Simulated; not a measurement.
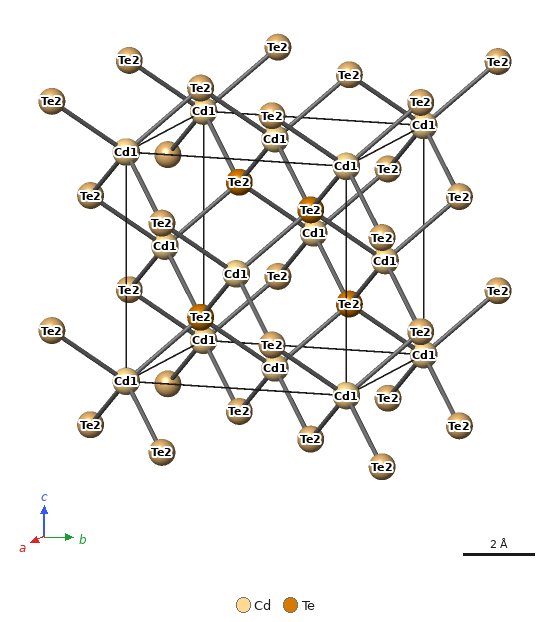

**Figure 1.** The starting structure (ball-and-stick view of the cell 4 times as large as that of the calculation, set on its symmetry axes, seen slightly off an axis; neighbours outside the cell are drawn fainter; atoms are numbered from 1 in the order of the input). Near neighbours in the crystal (not all of them lie inside the picture): Cd has 4 Te at 2.87 Å; Te has 4 Cd at 2.87 Å.

**CdTe: geometry relaxation**

CdTe (2 atoms in the cell), computed with DFT PBE, scalar-relativistic, plane waves, PAW, no spin polarisation.

The structure derives from a Materials Project entry. Figures and captions count atoms from 1; the log counts them from 0 in places.

**What the program printed**
```
Engine: dft, aarch64-unknown-linux-gnu
Pseudopotentials: kind: paw
Pseudopotential: Cd, paw, valence charge 20, recommended cutoff 420 eV (normal), Cd.paw
Pseudopotential: Te, paw, valence charge 16, recommended cutoff 420 eV (normal), Te.paw
Functional definition: PBE
  parameter kappa = 0.804
  parameter beta = 0.06672455060314922
  exchange = pbe_x(kappa = kappa, mu = beta*pi^2/3)
  correlation = pbe_c(beta = beta)
Crystal: 2 atoms, lattice volume = 72.531 Å³
Basis set: ecut = 420 eV, 1411 PW (Γ), exchange–correlation on 64×64×64 points (8 copies of the dense FFT grid, shifted against one another)
Bands: 22, of which v1, the nominal top of the filled ones, is band 18 counted from 1 (17 counted from 0)
Symmetry: 24 space group operations
Space group: F-43m (ITA 216), of the structure as read, at distance tolerance 4.2e-5 Å
k-points: 29 of 512 (time reversal used)
Non-local potential: Cd, projectors of the file, l = 0: 3, l = 1: 2, l = 2: 2, l = 3: 1
Non-local potential: Te, projectors of the file, l = 0: 2, l = 1: 2, l = 2: 2, l = 3: 2
PAW form: soft (Blöchl's): semilocal exchange-correlation on the pseudo side does not see the compensation charge
PAW one-centre angular grid: Cd, 590 points (default); XC on 64 Gauss nodes
PAW one-centre angular grid: Te, 590 points (default); XC on 64 Gauss nodes
Initial density: superposition of atomic densities (neutral atoms: chi_scale 0, normalization atom), corrected by the library's trained network
Initial wavefunctions: pseudopotential atomic-orbital guess
Functional: x = pbe(κ = 0.804, μ = 0.2195149727645171), c = pbe(β = 0.06672455060314922)
SCF iter   1: F=—  HF=-15235.339412 eV  |F-HF|=—  |Δ(HF+E_count)|=         —  Δρ=1.47e-3  dr2=4.02e-3  ethr=1.77e-3  ⟨swp⟩=6.3  Hψ=3045  notcnv=0
preconditioner: auto → none  [insulator: Δε(μ)=0.557 eV  Ē_g=11.163 eV  σ=0.020 eV  W_gap=1.00  n_scr=14 (ndim 8)  ℏωp=18.5 eV  f_vac=0.207  D(μ)=0.00/eV (n_scr^D=0)  ε∞_Penn≈3.7]
SCF iter   2: F=—  HF=-15235.338576 eV  |F-HF|=—  |Δ(HF+E_count)|=   8.36e-4  Δρ=5.43e-4  dr2=2.21e-4  ethr=1.12e-5  ⟨swp⟩=2.8  Hψ=1289  notcnv=0
SCF iter   3: F=—  HF=-15235.338641 eV  |F-HF|=—  |Δ(HF+E_count)|=   6.47e-5  Δρ=1.96e-4  dr2=2.97e-5  ethr=6.13e-7  ⟨swp⟩=3.0  Hψ=1230  notcnv=0
SCF iter   4: F=—  HF=-15235.338666 eV  |F-HF|=—  |Δ(HF+E_count)|=   2.54e-5  Δρ=8.81e-5  dr2=8.13e-6  ethr=8.24e-8  ⟨swp⟩=2.5  Hψ=1032  notcnv=0
SCF iter   5: F=—  HF=-15235.338682 eV  |F-HF|=—  |Δ(HF+E_count)|=   1.54e-5  Δρ=2.47e-5  dr2=5.35e-7  ethr=2.26e-8  ⟨swp⟩=2.0  Hψ=899  notcnv=0
SCF iter   6: F=-15235.338684 eV  HF=-15235.338684 eV  |F-HF|=4.42e-8  |Δ(HF+E_count)|=   2.21e-6  Δρ=3.22e-6  dr2=9.35e-9  ethr=2.78e-10  ⟨swp⟩=11.8  Hψ=4572  notcnv=0
SCF 1 converged in 6 iterations: F = -15235.338684 eV  dr2 = 9.35e-9
  greatest PAW one-centre occupation: 1.000 electrons in one spin orbital (limit 2), on the Cd atom at site 0 (counted from 0), in its partial waves of l = 0
relax step   1: F+E_penalty+E_count = -15235.33868415 eV  Δ(F+E_penalty+E_count) = +0.000e0 eV  max|allowed force component| = 9.252e-17 eV/Å  Δτ_max = 0.0000 Å  P = -0.028 GPa  Ω = 72.531 Å³  (6 SCF iters, dr2 threshold 1.00e-7 eV, accepted)
Initial density: handed on by an earlier stage of this run
Initial wavefunctions: pseudopotential atomic-orbital guess (no wavefunctions were taken with the density)
iter 1 solved again at ethr=9.31e-8 eV; its pass at ethr=3.10e-3 eV (dr2=3.35e-5 eV) is discarded
SCF iter   1: F=—  HF=-15235.338679 eV  |F-HF|=—  |Δ(HF+E_count)|=         —  Δρ=3.12e-6  dr2=9.04e-9  ethr=9.31e-8  ⟨swp⟩=4.0  Hψ=4791  notcnv=0
eigensolver tolerance schedule: the retry pair's looser diagonalisation over-reported the residual by 3708.46 of it (diagonalisation noise at 0.13 of the residual, at the tolerance the schedule requests for it); recorded, not acted on — ethr = c·dr2/N_el stays at c = 1.0e-1
preconditioner: auto → none  [insulator: Δε(μ)=0.583 eV  Ē_g=11.149 eV  σ=0.020 eV  W_gap=1.00  n_scr=14 (ndim 8)  ℏωp=18.5 eV  f_vac=0.206  D(μ)=0.00/eV (n_scr^D=0)  ε∞_Penn≈3.8]
SCF iter   2: F=—  HF=-15235.338684 eV  |F-HF|=—  |Δ(HF+E_count)|=   5.47e-6  Δρ=1.80e-6  dr2=2.70e-9  ethr=2.51e-11  ⟨swp⟩=3.2  Hψ=1363  notcnv=0
SCF iter   3: F=—  HF=-15235.338684 eV  |F-HF|=—  |Δ(HF+E_count)|=   1.85e-8  Δρ=1.09e-6  dr2=8.37e-10  ethr=7.51e-12  ⟨swp⟩=3.0  Hψ=1351  notcnv=0
SCF iter   4: F=—  HF=-15235.338684 eV  |F-HF|=—  |Δ(HF+E_count)|=  2.02e-10  Δρ=2.18e-7  dr2=2.40e-11  ethr=2.32e-12  ⟨swp⟩=2.0  Hψ=870  notcnv=0
SCF iter   5: F=-15235.338684 eV  HF=-15235.338684 eV  |F-HF|=3.64e-12  |Δ(HF+E_count)|=  3.64e-11  Δρ=8.98e-8  dr2=4.11e-12  ethr=1.00e-12  ⟨swp⟩=6.3  Hψ=2904  notcnv=0
SCF 2 converged in 5 iterations: F = -15235.338684 eV  dr2 = 4.11e-12
relax step   2: F+E_penalty+E_count = -15235.33868416 eV  Δ(F+E_penalty+E_count) = -9.277e-9 eV  max|allowed force component| = 7.286e-17 eV/Å  Δτ_max = 0.0000 Å  P = -0.028 GPa  Ω = 72.531 Å³  stress off target by 2.77e-2 GPa  SCF on the basis re-selected at this cell (its energy is not comparable with the rows above)  (5 SCF iters)
```

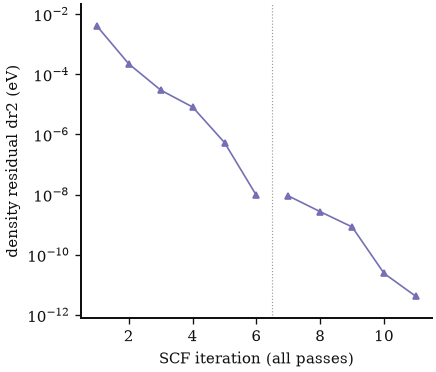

**Figure 2.** Convergence of the self-consistent field: density residual dr2 against the SCF iteration. The dotted lines part the SCF passes of the relaxation: geometry steps, rejected trials and re-solves on a re-selected basis. The passes take 6 and 5 iterations.

```
basis re-selected at this cell: Δ(F+E_penalty+E_count) = -9.277e-9 eV, ΔP = +0.000 GPa vs the last step (what re-selecting the basis moved, of the pressure what is left beyond the Pulay correction that the steps carried, after the strain that the cell walked since its last selection, with what the two solves' SCF thresholds leave and, on support functions, any second-order correction that the steps lacked; it is no measure of the basis error at this ecutwfc). This SCF's stress stands 2.77e-2 GPa from its target on what of the cell is left free (relax.cell.stress_tol is 5.00e-2 GPa) and its largest allowed force component is 7.29e-17 eV/Å (relax.f_tol is 5.00e-3 eV/Å): within both
SCF converged after 5 iterations
Free energy (F): -15235.338684 eV
Harris-Foulkes:  -15235.338684 eV  (|F-HF|=3.64e-12)
Internal energy: -15235.338684 eV  (E = F + TS)
E sigma→0 (E₀):  -15235.338684 eV
Fermi energy:    6.882987 eV
--- Per-component energies (eV) ---
  E_band       = -815.457622
  E_kinetic    = 684.537923
  E_local      = -5557.363528  (includes V_loc(G=0)·N_el)
  E_nonlocal   = -276.744074
  E_hartree    = 2789.993529
  E_xc         = -300.451025
  E_vxc        = -324.975107  (∫ρ·V_xc dr)
  E_paw        = -8746.042101  (= ΣΔE_a)
  E_vpaw       = -920.899821  (= ΣTr[D̂ρ^β])
  E_aug_tail   = -0.000161  (compensation charges beyond the density's cutoff)
  E_ewald      = -3829.269248
  E_smearing   = -0.000000  (= −TS)
  E_closure    = 0.000000  (closes the sum)
  Σ components = -15235.338684   (vs F -15235.338684, Δ=0.00e0)
--- Forces (eV/Å), atoms counted from 1 ---
  atom   1  Cd     0.00000000    -0.00000000     0.00000000
  atom   2  Te    -0.00000000     0.00000000     0.00000000
  max |Σ_I F_I| component: 1.13e-16 eV/Å
--- Stress (GPa, compression-positive) ---
       -0.027693      -0.000000      -0.000000
       -0.000000      -0.027693       0.000000
        0.000000       0.000000      -0.027693
  P = ⅓ Tr σ = -0.0277 GPa (-0.277 kbar)
--- Band table (eV; the first three rows and the last of 29) ---
  k-point 0: bands = ["-95.3852", "-56.4473", "-56.4473", "-56.4473", "-29.2976", "-29.2976", "-29.2976", "-29.2917", "-29.2917", "-4.2385", "-1.4883", "-1.4883", "-1.4883", "-1.2717", "-1.2717", "6.5912", "6.5912", "6.5912", "7.1741", "11.2450", "11.2450", "11.2450"]
  k-point 1: bands = ["-95.3852", "-56.4473", "-56.4473", "-56.4473", "-29.2977", "-29.2976", "-29.2976", "-29.2917", "-29.2917", "-4.1883", "-1.4792", "-1.4792", "-1.4459", "-1.2723", "-1.2723", "5.4114", "6.4717", "6.4717", "8.0706", "11.1923", "11.4382", "11.4382"]
  k-point 2: bands = ["-95.3852", "-56.4473", "-56.4473", "-56.4473", "-29.2977", "-29.2975", "-29.2975", "-29.2917", "-29.2917", "-4.0671", "-1.4587", "-1.4587", "-1.3088", "-1.2717", "-1.2717", "4.0333", "6.2155", "6.2155", "8.4717", "11.7571", "11.7571", "11.8380"]
  k-point 28: bands = ["-95.3852", "-56.4474", "-56.4474", "-56.4473", "-29.2977", "-29.2976", "-29.2972", "-29.2917", "-29.2915", "-3.7962", "-1.3873", "-1.3799", "-1.2952", "-1.2701", "-0.7875", "2.7066", "4.5156", "4.6548", "10.6218", "11.2942", "12.0794", "12.9333"]
--- Relaxed structure (1 steps of the walk, 1 accepted, 1 SCFs on fresh bases) ---
  F+E_penalty+E_count = -15235.33868416 eV   max|allowed force component| = 7.286e-17 eV/Å   (the final SCF, on the basis selected at the relaxed cell)
  cell:  # Å, volume = 72.5307 Å³
    - [0.0, 3.3100202335, 3.3100202335]
    - [3.3100202335, 0.0, 3.3100202335]
    - [3.3100202335, 3.3100202335, 0.0]
  atoms:
    - { symbol: Cd, position: [0.0, 0.0, 0.0] }
    - { symbol: Te, position: [0.24999999999999997, 0.24999999999999997, 0.24999999999999997] }
```

**Trajectory as extended XYZ (Å, eV, eV/Å), 2 frames, from step=1 to step=2**
```
2
Lattice="0.0000 3.3100 3.3100 3.3100 0.0000 3.3100 3.3100 3.3100 0.0000" Properties=species:S:1:pos:R:3:forces:R:3 step=1 energy=-15235.33868 pressure_GPa=-0.03
Cd    0.0000    0.0000    0.0000    0.0000   0.0000   0.0000
Te    1.6550    1.6550    1.6550    0.0000   0.0000   0.0000
2
Lattice="0.0000 3.3100 3.3100 3.3100 0.0000 3.3100 3.3100 3.3100 0.0000" Properties=species:S:1:pos:R:3:forces:R:3 step=2 energy=-15235.33868 pressure_GPa=-0.03
Cd    0.0000    0.0000    0.0000    0.0000   0.0000   0.0000
Te    1.6550    1.6550    1.6550    0.0000   0.0000   0.0000
```

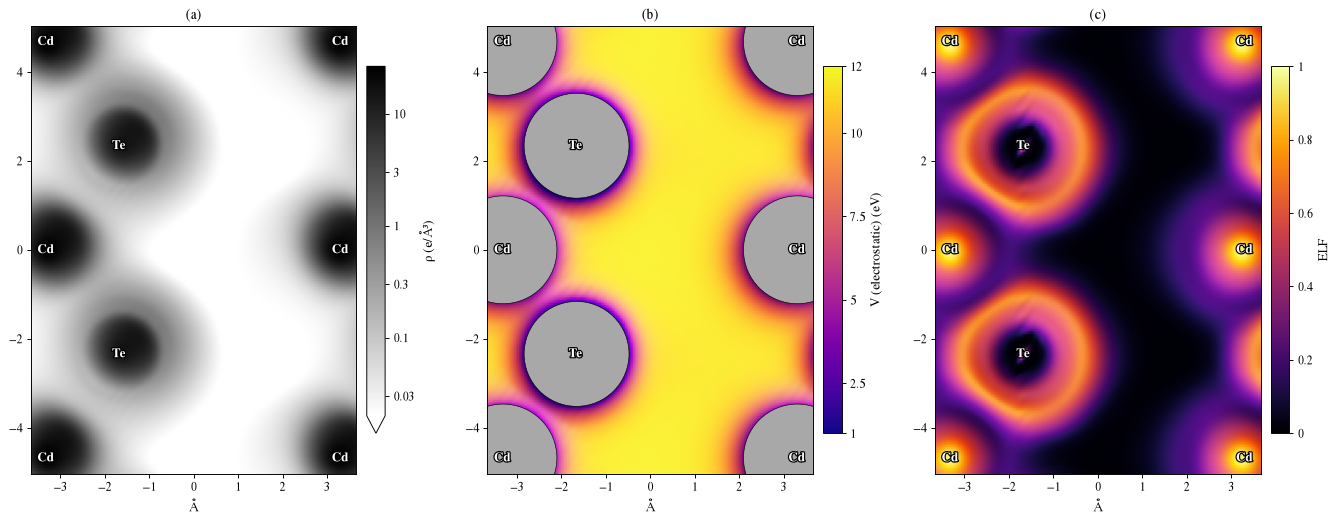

**Figure 3.** (a) valence pseudo-density; (b) electrostatic potential (local pseudopotential plus Hartree) felt by an electron; (c) electron localisation function on the (110) plane of the conventional cell. Grey discs, where drawn, cover atomic cores. Atoms in the plane: Cd and Te. Cd–Te (2.87 Å): ρ is about 0.32 e/Å³ halfway; the ELF peaks at about 0.70 in the valence shell of Te, 1.2 Å from its nucleus, and drops to about 0.15 between the two atoms. Away from the nuclei the density in this plane falls to 0.006 e/Å³ at its lowest. The strong features right at Cd lie inside the PAW spheres (semicore, d or f shells) and say nothing about bonding. Outside the cores the potential energy rises away from the atoms and is highest about 2.9 Å from the nearest atoms; outside the discs it spans about 10 eV, and its zero is arbitrary. The plotted fields are those of the smooth pseudo-waves, so they aren't physical inside the PAW spheres.

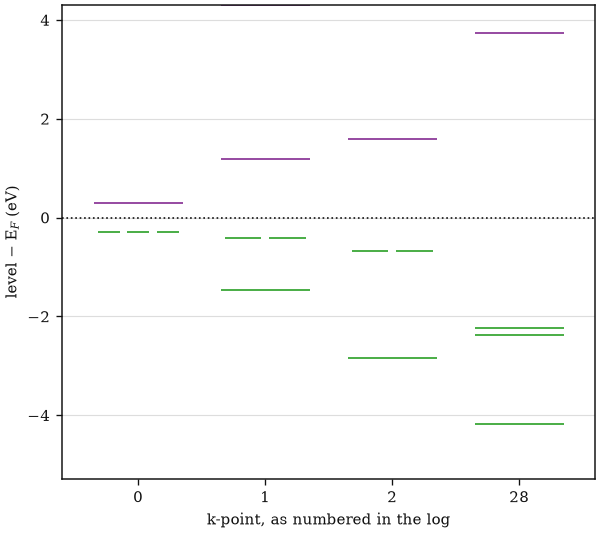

**Figure 4.** Kohn–Sham levels near the Fermi level (dotted) at the few k-points that the log prints; levels within 0.02 eV of each other stand side by side. Among these points the highest filled and lowest empty levels are 0.58 eV apart, which is the gap on the mesh.

This output came from the following input.

**Input file**
```yaml
crystal:
  lattice:
    - [0.0, 3.3100202335, 3.3100202335]
    - [3.3100202335, 0.0, 3.3100202335]
    - [3.3100202335, 3.3100202335, 0.0]
  atoms:
    - { symbol: Cd, position: [0.0, 0.0, 0.0] }
    - { symbol: Te, position: [0.25, 0.25, 0.25] }
basis:
  ecutwfc: 420
kpoints:
  mp_grid: { grid: [8, 8, 8] }
hamiltonian:
  xc: pbe
scf:
  occupations: { method: gaussian, width: 0.02 }
output:
  forces: true
  stress: true
  eigenvalues: true
  write_density: true
  write_potential: true
  elf: true
  volumetric_format: npy
relax:
  adjacent_minimum: "off"
  f_tol: 0.005
  max_steps: 80
  cell: { stress_tol: 0.05 }
```

Run as:
```bash
dft run input.yaml --threads 8 --pin off --max-ram 16384MiB --backend cpu --events-out ev --progress --plain --runs-dir out
```

**Summary**

- outcome: converged
- space group (tolerance 0.01 Å): F-43m (216)
- electrons treated: 36
- free energy: −15235.3387 eV
- Fermi energy: 6.883 eV
- gap on the k-point mesh: 0.58 eV
- pressure: −0.03 GPa
- final volume: 72.53 Å³
- largest force (length of the vector) at the end: under 0.001 eV/Å
- final cell: a = 4.681 Å, b = 4.681 Å, c = 4.681 Å, α = 60.00°, β = 60.00°, γ = 60.00°
- hardware: 8 threads of Arm Neoverse V1, 112 GiB of memory available, shared host
- wall time: 2.3 s (CPU time 14 s)
- peak memory: 0.47 GiB
